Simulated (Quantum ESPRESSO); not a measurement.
System: MoS₂, space group R3m (No. 160), 3 atoms in the primitive cell.

```cif
data_structure
_symmetry_space_group_name_H-M 'P 1'
_symmetry_Int_Tables_number 1
_cell_length_a 6.4149
_cell_length_b 6.4149
_cell_length_c 6.4149
_cell_angle_alpha 28.517
_cell_angle_beta 28.517
_cell_angle_gamma 28.517
_cell_volume 53.18
loop_
_atom_site_label
_atom_site_type_symbol
_atom_site_fract_x
_atom_site_fract_y
_atom_site_fract_z
_atom_site_occupancy
Mo1 Mo 0.00000 0.00000 0.00000 1
S1 S 0.41700 0.41700 0.41700 1
S2 S 0.25000 0.25000 0.25000 1
```

Method: r2SCAN, SG15 PBE 1.2, no spin polarisation, no spin-orbit coupling, 8×8×8 k mesh, 952 eV cutoff, Fermi-Dirac smearing of 0.05 eV (Quantum ESPRESSO 7.5).

What does the calculation give for the electronic structure? The path is Γ–L–B1|B–Z–Γ–X|Q–F|P1–Z|L–P.

The material is gapped. The gap along this path is 1.01 eV and indirect, from the valence-band top at Z to the conduction-band bottom at X; the smallest direct gap is 1.84 eV, at X. The top valence level at Z is a single band, not degenerate (spin aside). The top valence band spans 1.9 eV and the lowest conduction band 1.3 eV. The direct gaps are 3.37 eV at Γ, 2.27 eV at Z and 3.09 eV at P.

The potentials were made for another functional. Spin-orbit coupling is left out, which matters for Mo. LDA, GGA and most meta-GGA functionals understate gaps. The cell is at 4 GPa in this functional. In reduced coordinates of the cell that was run, L is (0.5, 0, 0), B1 is (0.5, 0.181, −0.181), B is (0.819, 0.5, 0.181), Z is (0.5, 0.5, 0.5), X is (0.341, 0, −0.341), Q is (0.659, 0.341, 0), F is (0.5, 0.5, 0), P1 is (0.659, 0.659, 0.181) and P is (0.819, 0.341, 0.341).

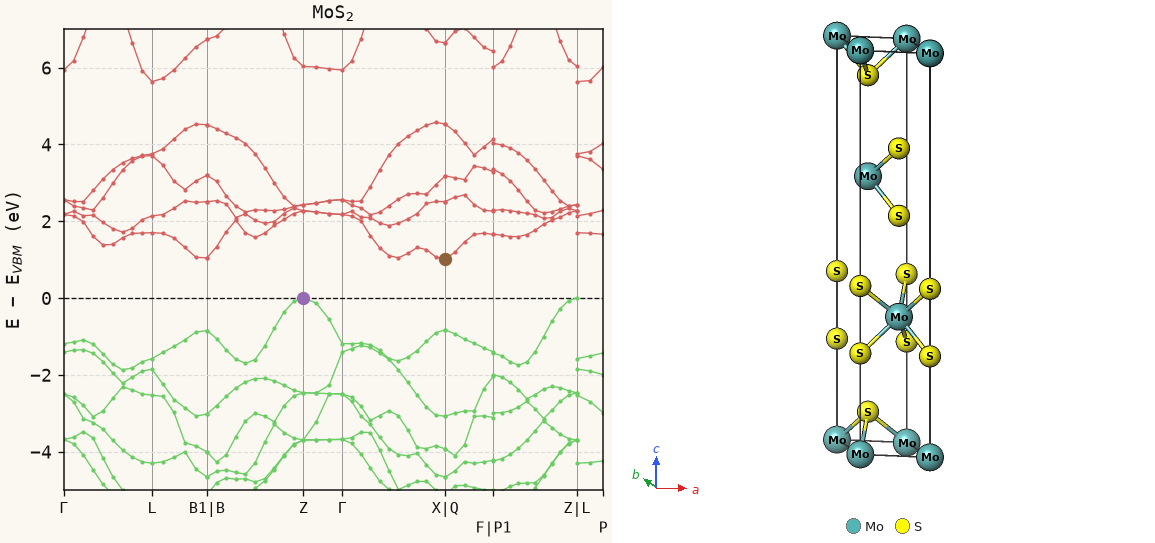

Band structure, beside the structure. Energies are counted from the top of the valence band.
